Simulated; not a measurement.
# Run report: Hf$_{36}$Te$_{23}$Se, single-point calculation (part 1 of 2)

Hf$_{36}$Te$_{23}$Se (defect cell, 60 atoms in the cell), computed with DFT PBE, scalar-relativistic, plane waves, PAW, spin-polarised.

The structure derives from a Materials Project entry.

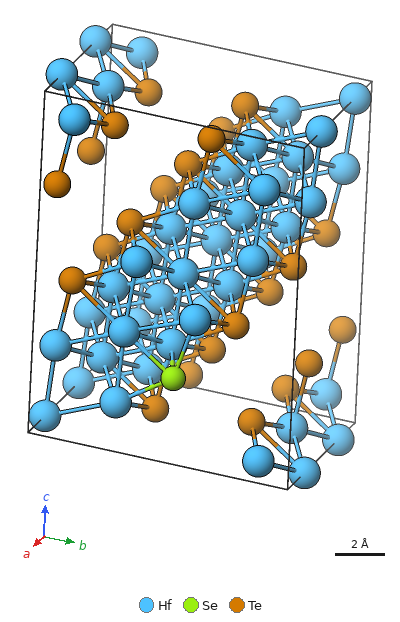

**Figure 1.** The input geometry (ball-and-stick view of the cell of the calculation, seen slightly off an axis). An atom can appear more than once, as a periodic image.

### Results in brief

| quantity | value |
| --- | --- |
| outcome | converged |
| electrons treated | 1320 |
| free energy | −732014.4334 eV |
| Fermi energy | 15.313 eV |
| gap on the k-point mesh | 0.05 eV |
| net moment of the cell | −0.02 μB |
| integrated absolute moment | 5.02 μB |
| largest force (length of the vector) | 0.041 eV/Å |
| hardware | 8 threads of Intel Xeon (Sapphire Rapids), 64 GiB of memory available, shared host |
| wall time | 6.8 min (CPU time 51 min) |
| peak memory | 7.3 GiB |

The program warns: no lower state was ruled out. The mesh needn't hold the band edges, so the true gap of this method can differ. Spin–orbit coupling is left out, which matters for Hf. The k-point mesh may be coarse for a cell of this size, so the results may not be converged.

### The input
```yaml
crystal:
  lattice:
    - [-7.367304, -7.367304, 1.0e-06]
    - [5.525478, -1.841826, -9.358436]
    - [9.20913, -5.525478, 9.358435]
  atoms:
    - { symbol: Hf, position: [0.8513585175, 0.2918421451, 0.108878256], spin: 0.2 }
    - { symbol: Hf, position: [0.6838836236, 0.9558667676, 0.7732633493] }
    - { symbol: Hf, position: [0.5165586047, 0.6210125275, 0.4399012401] }
    - { symbol: Hf, position: [0.8498522394, 0.7881190998, 0.6060028185] }
    - { symbol: Hf, position: [0.686926449, 0.454145263, 0.2732554604], spin: 0.2 }
    - { symbol: Hf, position: [0.3499258801, 0.2876093941, 0.1070991817] }
    - { symbol: Hf, position: [0.1833620326, 0.9546972746, 0.7724625417] }
    - { symbol: Hf, position: [0.5168850524, 0.122258536, 0.9398468811] }
    - { symbol: Hf, position: [0.3501351685, 0.7882288159, 0.6056616637] }
    - { symbol: Hf, position: [0.0151819717, 0.6192817663, 0.4362229069], spin: 0.2 }
    - { symbol: Hf, position: [0.1802371214, 0.4544394856, 0.2735182522], spin: 0.2 }
    - { symbol: Hf, position: [0.0174459688, 0.1226161899, 0.9403160287] }
    - { symbol: Hf, position: [0.9834313154, 0.8794443836, 0.0597750197] }
    - { symbol: Hf, position: [0.8174168523, 0.5462815878, 0.7265547779] }
    - { symbol: Hf, position: [0.9829763518, 0.3774068166, 0.5597486294] }
    - { symbol: Hf, position: [0.6507725468, 0.2116707049, 0.3932678705] }
    - { symbol: Hf, position: [0.4837269166, 0.878853955, 0.0593805334] }
    - { symbol: Hf, position: [0.8167825091, 0.0441887491, 0.2269625161] }
    - { symbol: Hf, position: [0.6504861303, 0.713285237, 0.8929296361] }
    - { symbol: Hf, position: [0.3166233203, 0.5456696561, 0.7261409662] }
    - { symbol: Hf, position: [0.1499921523, 0.2114875905, 0.3934472533] }
    - { symbol: Hf, position: [0.4833320815, 0.3790471786, 0.5596690128] }
    - { symbol: Hf, position: [0.3169092708, 0.0458147985, 0.2261570829] }
    - { symbol: Hf, position: [0.1502529432, 0.712928649, 0.8919870544] }
    - { symbol: Hf, position: [0.9171145569, 0.8348856857, 0.8338200345], spin: -0.13 }
    - { symbol: Hf, position: [0.7501572781, 0.5002107876, 0.4998072863], spin: -0.13 }
    - { symbol: Hf, position: [0.5838543439, 0.1668196481, 0.1665725539], spin: -0.13 }
    - { symbol: Hf, position: [0.9164266329, 0.3273199638, 0.3345843492], spin: 0.12 }
    - { symbol: Hf, position: [0.7505298218, 0.0007282693, 0.0002983919], spin: 0.15 }
    - { symbol: Hf, position: [0.4169770997, 0.8334611431, 0.8324371859], spin: -0.14 }
    - { symbol: Hf, position: [0.2490106901, 0.4997817293, 0.4997065763], spin: -0.14 }
    - { symbol: Hf, position: [0.5837562117, 0.6684883191, 0.6665659199], spin: 0.14 }
    - { symbol: Hf, position: [0.417216942, 0.333548144, 0.3333190138], spin: 0.13 }
    - { symbol: Hf, position: [0.0830802535, 0.1678788708, 0.1678332103], spin: -0.14 }
    - { symbol: Hf, position: [0.2500852134, 0.0004854871, -0.00125388], spin: 0.13 }
    - { symbol: Hf, position: [0.0831747628, 0.6652294683, 0.6644819709], spin: 0.13 }
    - { symbol: Se, position: [0.942666112, 0.5289473868, 0.2360933922], spin: 0.2 }
    - { symbol: Te, position: [0.7797016762, 0.2190578953, 0.8934990339] }
    - { symbol: Te, position: [0.9458472789, 0.0514695812, 0.7252396836] }
    - { symbol: Te, position: [0.612397396, 0.8849317555, 0.5577612949] }
    - { symbol: Te, position: [0.4455863525, 0.5498827521, 0.2258316628] }
    - { symbol: Te, position: [0.7788937774, 0.7173264703, 0.3903945349] }
    - { symbol: Te, position: [0.6130007243, 0.3858686457, 0.0589018341] }
    - { symbol: Te, position: [0.2791781346, 0.218762745, 0.8918226762] }
    - { symbol: Te, position: [0.1112365898, 0.8823982742, 0.5569771405] }
    - { symbol: Te, position: [0.4455342565, 0.0512053417, 0.7248920521] }
    - { symbol: Te, position: [0.2777632769, 0.7174541737, 0.3904477652] }
    - { symbol: Te, position: [0.1120214524, 0.3863254307, 0.0593406539] }
    - { symbol: Te, position: [0.8886808077, 0.6167707454, 0.9413054199] }
    - { symbol: Te, position: [0.721251022, 0.2828574389, 0.6081258153] }
    - { symbol: Te, position: [0.5543147802, 0.9488680581, 0.2741661423] }
    - { symbol: Te, position: [0.887624548, 0.1130599584, 0.4424040773] }
    - { symbol: Te, position: [0.7213692548, 0.781940967, 0.1077100957] }
    - { symbol: Te, position: [0.3880541708, 0.6161949028, 0.9405701595] }
    - { symbol: Te, position: [0.2216171892, 0.2823079936, 0.6080801172] }
    - { symbol: Te, position: [0.5552886076, 0.450496504, 0.7743056372] }
    - { symbol: Te, position: [0.3884670328, 0.1159429924, 0.4410207448] }
    - { symbol: Te, position: [0.0550175948, 0.948549812, 0.2744737176] }
    - { symbol: Te, position: [0.2210536662, 0.7825509992, 0.1067803471] }
    - { symbol: Te, position: [0.0546526363, 0.4493760337, 0.7742534193] }
magnetization:
  spin_polarized: true
basis:
  ecutwfc: 420
  fft_grid_basis: typed
kpoints:
  mp_grid: { grid: [1, 1, 1] }
hamiltonian:
  xc: pbe
  pseudopotentials: { kind: paw }
scf:
  occupations: { method: gaussian, width: 0.05 }
output:
  forces: true
  stress: false
  eigenvalues: true
  bader: true
  write_density: true
  volumetric_format: npy
  populations: true
```

Launch command:
```bash
dft run input.yaml --threads 8 --pin off --max-ram 16384MiB --backend cpu --events-out ev --progress --plain --runs-dir out
```

### What the program printed
```
Engine: dft, x86_64-unknown-linux-gnu
Pseudopotentials: kind: paw
Pseudopotential: Hf, paw, valence charge 26, recommended cutoff 420 eV (normal), Hf.paw
Pseudopotential: Se, paw, valence charge 16, recommended cutoff 420 eV (normal), Se.paw
Pseudopotential: Te, paw, valence charge 16, recommended cutoff 420 eV (normal), Te.paw
Functional definition: PBE
  parameter kappa = 0.804
  parameter beta = 0.06672455060314922
  exchange = pbe_x(kappa = kappa, mu = beta*pi^2/3)
  correlation = pbe_c(beta = beta)
Crystal: 60 atoms, lattice volume = 1523.848 Å³
Basis set: ecut = 420 eV, 29829 PW (Γ), exchange–correlation on 144×150×192 points (8 copies of the dense FFT grid, shifted against one another)
Bands: 794, of which v1, the nominal top of the filled ones, is band 660 counted from 1 (659 counted from 0)
Symmetry: 1 space group operations
Space group: P1 (ITA 1), of the structure as read, at distance tolerance 1.2e-4 Å
Magnetic group: BNS 1.1 (UNI 1), of the structure as read, at distance tolerance 1.2e-4 Å
k-points: 1
Non-local potential: Hf, projectors of the file, l = 0: 3, l = 1: 2, l = 2: 2, l = 3: 3
Non-local potential: Se, projectors of the file, l = 0: 2, l = 1: 2, l = 2: 3, l = 3: 1
Non-local potential: Te, projectors of the file, l = 0: 2, l = 1: 2, l = 2: 2, l = 3: 2
PAW form: soft (Blöchl's): semilocal exchange-correlation on the pseudo side does not see the compensation charge
PAW one-centre angular grid: Hf, 590 points (default); XC on 64 Gauss nodes
PAW one-centre angular grid: Se, 590 points (default); XC on 64 Gauss nodes
PAW one-centre angular grid: Te, 590 points (default); XC on 64 Gauss nodes
Initial density: superposition of atomic densities (chi_scale 0.1, normalization cell, long waves kept (reshape's long-wave potential 0.83 eV rms))
Starting moments: Σ|m| = 2.61 μB on 17 of 60 sites
Initial wavefunctions: pseudopotential atomic-orbital guess
Functional: x = pbe(κ = 0.804, μ = 0.2195149727645171), c = pbe(β = 0.06672455060314922)
SCF iter   1: F=—  HF=-732195.161575 eV  |F-HF|=—  |Δ(HF+E_count)|=         —  Δρ=4.91e-2 (↑4.91e-2 ↓4.88e-2)  dr2=1.84e3  dr2_m=3.49e-2  M=0.180 μB ∫|m|=0.482 μB  β_m=0.30  ethr=3.10e-3  ⟨swp⟩=7.0  Hψ=5286  notcnv=0
Mixer restart at iter 1: flushing history
preconditioner: auto → Resta (q_TF=auto, 2.664 Å⁻¹)  ε∞=3.5  [insulator: Δε(μ)=0.054 eV  Ē_g=21.230 eV  σ=0.050 eV  W_gap=0.56  n_scr=484 (ndim 8)  ℏωp=33.5 eV  f_vac=0.050  D(μ)=29.54/eV (n_scr^D=166)  ε∞_Penn≈3.5]
spin=Collinear: Resta preconditioning applied to the charge; magnetization (m = ρ↑ − ρ↓) channel mixes plain (no charge-response kernel on spin).
SCF iter   2: F=—  HF=-732019.867709 eV  |F-HF|=—  |Δ(HF+E_count)|=    1.75e2  Δρ=1.30e-2 (↑1.29e-2 ↓1.30e-2)  dr2=4.49e1  dr2_m=1.69e-2  M=0.235 μB ∫|m|=0.589 μB  β_m=0.32  ethr=3.10e-3  ⟨swp⟩=4.0  Hψ=3262  notcnv=0  defer=242
preconditioner: auto → Kerker (q_TF=auto, 2.664 Å⁻¹)  [metal: Δε(μ)=0.031 eV  Ē_g=12.041 eV  σ=0.050 eV  W_gap=0.33  n_scr=484 (ndim 8)  ℏωp=26.8 eV  f_vac=0.045  D(μ)=83.54/eV (n_scr^D=798)]
spin=Collinear: Kerker preconditioning applied to the charge; magnetization (m = ρ↑ − ρ↓) channel mixes plain (no charge-response kernel on spin).
SCF iter   3: F=—  HF=-732015.617363 eV  |F-HF|=—  |Δ(HF+E_count)|=    4.25e0  Δρ=1.01e-2 (↑9.93e-3 ↓1.01e-2)  dr2=2.24e1  dr2_m=7.16e-3  M=0.287 μB ∫|m|=0.725 μB  β_m=0.54  ethr=3.10e-3  ⟨swp⟩=2.0  Hψ=1844  notcnv=0  defer=244
SCF iter   4: F=—  HF=-732014.673670 eV  |F-HF|=—  |Δ(HF+E_count)|=   9.44e-1  Δρ=4.85e-3 (↑4.78e-3 ↓4.85e-3)  dr2=5.40e0  dr2_m=6.72e-4  M=0.341 μB ∫|m|=0.929 μB  β_m=0.51  ethr=1.70e-3  ⟨swp⟩=3.0  Hψ=1835  notcnv=0  defer=244
SCF iter   5: F=—  HF=-732014.240067 eV  |F-HF|=—  |Δ(HF+E_count)|=   4.34e-1  Δρ=2.32e-3 (↑2.32e-3 ↓2.31e-3)  dr2=7.46e-1  dr2_m=1.11e-3  M=0.419 μB ∫|m|=1.175 μB  β_m=0.68  ethr=4.09e-4  ⟨swp⟩=4.0  Hψ=2640  notcnv=0  defer=244
SCF iter   6: F=—  HF=-732014.407613 eV  |F-HF|=—  |Δ(HF+E_count)|=   1.68e-1  Δρ=1.26e-3 (↑1.25e-3 ↓1.26e-3)  dr2=4.12e-1  dr2_m=1.69e-3  M=0.518 μB ∫|m|=1.575 μB  β_m=0.84  ethr=5.65e-5  ⟨swp⟩=2.0  Hψ=2884  notcnv=0  defer=244
SCF iter   7: F=—  HF=-732014.436104 eV  |F-HF|=—  |Δ(HF+E_count)|=   2.85e-2  Δρ=8.44e-4 (↑8.44e-4 ↓8.25e-4)  dr2=1.26e-1  dr2_m=2.04e-3  M=0.636 μB ∫|m|=2.333 μB  β_m=0.74  ethr=3.12e-5  ⟨swp⟩=2.0  Hψ=2478  notcnv=0  defer=244
SCF iter   8: F=—  HF=-732014.420726 eV  |F-HF|=—  |Δ(HF+E_count)|=   1.54e-2  Δρ=5.38e-4 (↑5.28e-4 ↓5.38e-4)  dr2=4.88e-2  dr2_m=1.83e-3  M=0.689 μB ∫|m|=2.889 μB  β_m=0.67  ethr=9.52e-6  ⟨swp⟩=3.0  Hψ=2912  notcnv=0  defer=244
SCF iter   9: F=—  HF=-732014.420511 eV  |F-HF|=—  |Δ(HF+E_count)|=   2.15e-4  Δρ=3.88e-4 (↑3.86e-4 ↓3.88e-4)  dr2=2.36e-2  dr2_m=1.32e-3  M=0.731 μB ∫|m|=3.311 μB  β_m=0.83  ethr=3.69e-6  ⟨swp⟩=2.0  Hψ=2885  notcnv=0  defer=244
SCF iter  10: F=—  HF=-732014.426090 eV  |F-HF|=—  |Δ(HF+E_count)|=   5.58e-3  Δρ=2.49e-4 (↑2.20e-4 ↓2.49e-4)  dr2=4.22e-3  dr2_m=5.49e-4  M=0.808 μB ∫|m|=3.907 μB  β_m=0.92  ethr=1.79e-6  ⟨swp⟩=2.0  Hψ=2838  notcnv=0  defer=244
SCF iter  11: F=—  HF=-732014.429304 eV  |F-HF|=—  |Δ(HF+E_count)|=   3.21e-3  Δρ=1.61e-4 (↑1.47e-4 ↓1.61e-4)  dr2=2.36e-3  dr2_m=1.54e-4  M=0.862 μB ∫|m|=4.337 μB  β_m=0.76  ethr=3.20e-7  ⟨swp⟩=3.0  Hψ=3157  notcnv=0  defer=244
SCF iter  12: F=—  HF=-732014.429096 eV  |F-HF|=—  |Δ(HF+E_count)|=   2.08e-4  Δρ=1.22e-4 (↑8.23e-5 ↓1.22e-4)  dr2=1.17e-3  dr2_m=1.00e-4  M=0.869 μB ∫|m|=4.458 μB  β_m=0.78  ethr=1.79e-7  ⟨swp⟩=2.0  Hψ=2902  notcnv=0  defer=244
SCF iter  13: F=—  HF=-732014.429423 eV  |F-HF|=—  |Δ(HF+E_count)|=   3.27e-4  Δρ=8.57e-5 (↑8.04e-5 ↓8.57e-5)  dr2=3.75e-4  dr2_m=7.93e-5  M=0.833 μB ∫|m|=4.507 μB  β_m=0.71  ethr=8.90e-8  ⟨swp⟩=2.0  Hψ=2899  notcnv=0  defer=244
SCF iter  14: F=—  HF=-732014.429767 eV  |F-HF|=—  |Δ(HF+E_count)|=   3.44e-4  Δρ=7.38e-5 (↑7.38e-5 ↓7.38e-5)  dr2=1.01e-4  dr2_m=7.00e-5  M=0.790 μB ∫|m|=4.622 μB  β_m=0.86  ethr=2.84e-8  ⟨swp⟩=3.0  Hψ=2896  notcnv=0  defer=244
SCF iter  15: F=—  HF=-732014.430317 eV  |F-HF|=—  |Δ(HF+E_count)|=   5.50e-4  Δρ=9.69e-5 (↑9.69e-5 ↓7.95e-5)  dr2=4.64e-5  dr2_m=1.06e-4  M=0.672 μB ∫|m|=4.708 μB  β_m=0.93  ethr=7.65e-9  ⟨swp⟩=3.0  Hψ=3071  notcnv=0  defer=244
SCF iter  16: F=—  HF=-732014.430806 eV  |F-HF|=—  |Δ(HF+E_count)|=         —  Δρ=1.08e-4 (↑1.08e-4 ↓8.60e-5)  dr2=3.81e-5  dr2_m=1.29e-4  M=0.563 μB ∫|m|=4.727 μB  β_m=0.93  ethr=3.51e-9  ⟨swp⟩=3.0  Hψ=4161  notcnv=0  defer=244
Mixer restart at iter 16: flushing history
SCF iter  17: F=—  HF=-732014.431318 eV  |F-HF|=—  |Δ(HF+E_count)|=   5.12e-4  Δρ=1.11e-4 (↑1.11e-4 ↓9.06e-5)  dr2=4.67e-5  dr2_m=1.38e-4  M=0.462 μB ∫|m|=4.757 μB  β_m=0.96  ethr=2.88e-9  ⟨swp⟩=3.5  Hψ=4162  notcnv=0  defer=244
SCF iter  18: F=—  HF=-732014.431867 eV  |F-HF|=—  |Δ(HF+E_count)|=   5.49e-4  Δρ=1.14e-4 (↑1.14e-4 ↓8.46e-5)  dr2=6.72e-5  dr2_m=1.33e-4  M=0.363 μB ∫|m|=4.793 μB  β_m=0.29  ethr=2.88e-9  ⟨swp⟩=3.0  Hψ=4160  notcnv=0  defer=244
SCF iter  19: F=—  HF=-732014.432147 eV  |F-HF|=—  |Δ(HF+E_count)|=   2.79e-4  Δρ=1.10e-4 (↑1.10e-4 ↓7.94e-5)  dr2=6.59e-5  dr2_m=1.22e-4  M=0.308 μB ∫|m|=4.815 μB  β_m=0.99  ethr=2.88e-9  ⟨swp⟩=3.0  Hψ=3046  notcnv=0  defer=244
SCF iter  20: F=—  HF=-732014.432470 eV  |F-HF|=—  |Δ(HF+E_count)|=   3.24e-4  Δρ=9.95e-5 (↑9.95e-5 ↓7.31e-5)  dr2=5.10e-5  dr2_m=1.01e-4  M=0.248 μB ∫|m|=4.840 μB  β_m=0.18  ethr=2.88e-9  ⟨swp⟩=3.0  Hψ=4157  notcnv=0  defer=244
SCF iter  21: F=—  HF=-732014.432651 eV  |F-HF|=—  |Δ(HF+E_count)|=   1.80e-4  Δρ=9.19e-5 (↑6.49e-5 ↓9.19e-5)  dr2=8.27e-5  dr2_m=8.12e-5  M=0.217 μB ∫|m|=4.860 μB  β_m=0.08  ethr=2.88e-9  ⟨swp⟩=3.0  Hψ=3011  notcnv=0  defer=244
SCF iter  22: F=—  HF=-732014.433172 eV  |F-HF|=—  |Δ(HF+E_count)|=   5.21e-4  Δρ=5.49e-5 (↑4.16e-5 ↓5.49e-5)  dr2=5.22e-5  dr2_m=2.87e-5  M=0.104 μB ∫|m|=4.915 μB  β_m=0.31  ethr=2.88e-9  ⟨swp⟩=4.0  Hψ=3555  notcnv=0  defer=244
SCF iter  23: F=—  HF=-732014.432582 eV  |F-HF|=—  |Δ(HF+E_count)|=   5.90e-4  Δρ=1.36e-4 (↑9.21e-5 ↓1.36e-4)  dr2=1.26e-4  dr2_m=1.77e-4  M=-0.173 μB ∫|m|=5.069 μB  β_m=0.61  ethr=2.88e-9  ⟨swp⟩=4.5  Hψ=4233  notcnv=0  defer=244  recentre
SCF iter  24: F=—  HF=-732014.433364 eV  |F-HF|=—  |Δ(HF+E_count)|=   7.81e-4  Δρ=2.91e-5 (↑1.06e-5 ↓2.91e-5)  dr2=2.65e-5  dr2_m=4.43e-6  M=-0.039 μB ∫|m|=4.986 μB  β_m=0.78  ethr=2.88e-9  ⟨swp⟩=10.0  Hψ=9590  notcnv=0
SCF iter  25: F=—  HF=-732014.433366 eV  |F-HF|=—  |Δ(HF+E_count)|=   2.76e-6  Δρ=2.24e-5 (↑1.07e-5 ↓2.24e-5)  dr2=1.01e-5  dr2_m=3.52e-6  M=-0.042 μB ∫|m|=4.985 μB  ethr=2.01e-9  ⟨swp⟩=2.0  Hψ=4009  notcnv=0
Mixer restart at iter 25: flushing history
iteration 25: the SCF's residuals had fallen too slowly under its mixing. It goes on by minimising its free energy, and can end on another state than longer mixing would; under `scf.algorithm: density_mixing` no SCF does so, but by `scf.convergence.dm_fallback`
SCF iter  26: F=—  HF=-732014.433383 eV  |F-HF|=—  |Δ(HF+E_count)|=   1.68e-5  Δρ=5.57e-6 (↑5.57e-6 ↓4.97e-6)  dr2=2.00e-6  dr2_m=2.28e-7  M=-0.026 μB ∫|m|=4.972 μB  ethr=7.66e-10  ⟨swp⟩=2.5  Hψ=6666  notcnv=0
SCF iter  27: F=—  HF=-732014.433384 eV  |F-HF|=—  |Δ(HF+E_count)|=   1.15e-6  Δρ=2.60e-6 (↑2.60e-6 ↓2.44e-6)  dr2=2.84e-6  dr2_m=8.33e-9  M=-0.021 μB ∫|m|=4.967 μB  ethr=1.52e-10  ⟨swp⟩=2.5  Hψ=5596  notcnv=0
SCF iter  28: F=—  HF=-732014.433384 eV  |F-HF|=—  |Δ(HF+E_count)|=   1.97e-7  Δρ=8.10e-7 (↑8.10e-7 ↓6.83e-7)  dr2=2.54e-7  dr2_m=2.22e-9  M=-0.021 μB ∫|m|=4.966 μB  ethr=1.52e-10  ⟨swp⟩=1.0  Hψ=3184  notcnv=0
SCF iter  29: F=-732014.433384 eV  HF=-732014.433384 eV  |F-HF|=2.62e-8  |Δ(HF+E_count)|=   5.01e-9  Δρ=2.56e-7 (↑2.39e-7 ↓2.56e-7)  dr2=2.75e-8  dr2_m=2.00e-10  M=-0.021 μB ∫|m|=4.966 μB  ethr=7.58e-12  ⟨swp⟩=2.0  Hψ=4452  notcnv=0
SCF iter  30: F=-732014.433384 eV  HF=-732014.433384 eV  |F-HF|=2.61e-8  |Δ(HF+E_count)|=  1.16e-10  Δρ=2.56e-7 (↑2.38e-7 ↓2.56e-7)  dr2=2.75e-8  dr2_m=1.98e-10  M=-0.021 μB ∫|m|=4.966 μB  ethr=2.08e-12  ⟨swp⟩=2.0  Hψ=4129  notcnv=0
SCF 1 converged in 30 iterations: F = -732014.433384 eV  dr2 = 2.75e-8
  greatest PAW one-centre occupation: 1.000 electrons in one spin orbital (limit 2), on the Se atom at site 36 (counted from 0), in its partial waves of l = 2
```

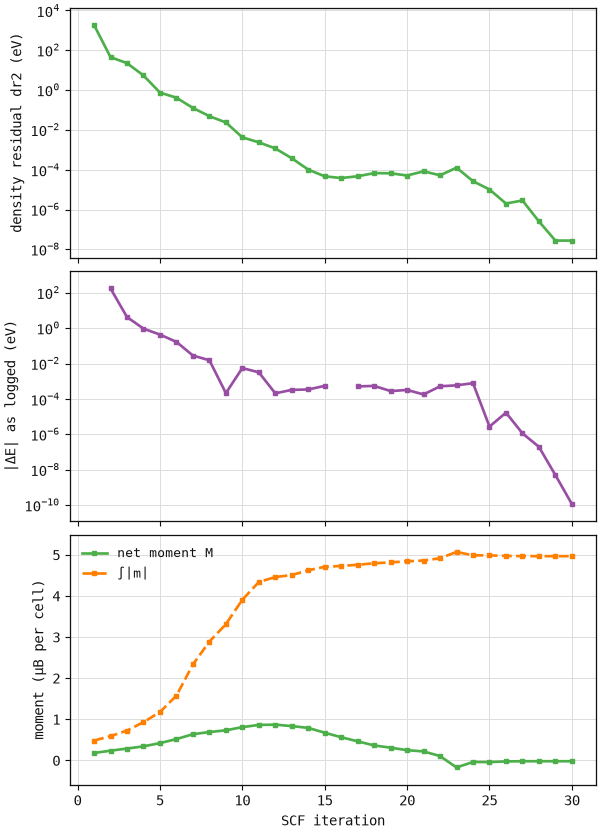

**Figure 2.** Convergence of the self-consistent field: density residual dr2, size of the energy change and magnetic moment against the SCF iteration. The residual comes down, with one marked jump up, by a factor of about 2.5, at step 23. The net moment goes from 0.2 to 0.0 μB per cell, with excursions between −0.2 and 0.9 on the way.

```
SCF converged after 30 iterations
Stability not told: the SCF's own minimisation came to no verdict on its close, and a probe of this close did not settle it; the lowest value that the minimisation read is 3.8e-1 (residual 2.0e-1): no lower mode is shown, and none is ruled out
Magnetization: -0.0205 μB (659.9897 up, 660.0103 down)
Absolute magnetization: 5.0247 μB (∫|ρ↑−ρ↓|, with the PAW one-centre terms)
Spin contamination: 1.6383 ħ² per cell (⟨S²⟩ above its minimum at these occupations)
```
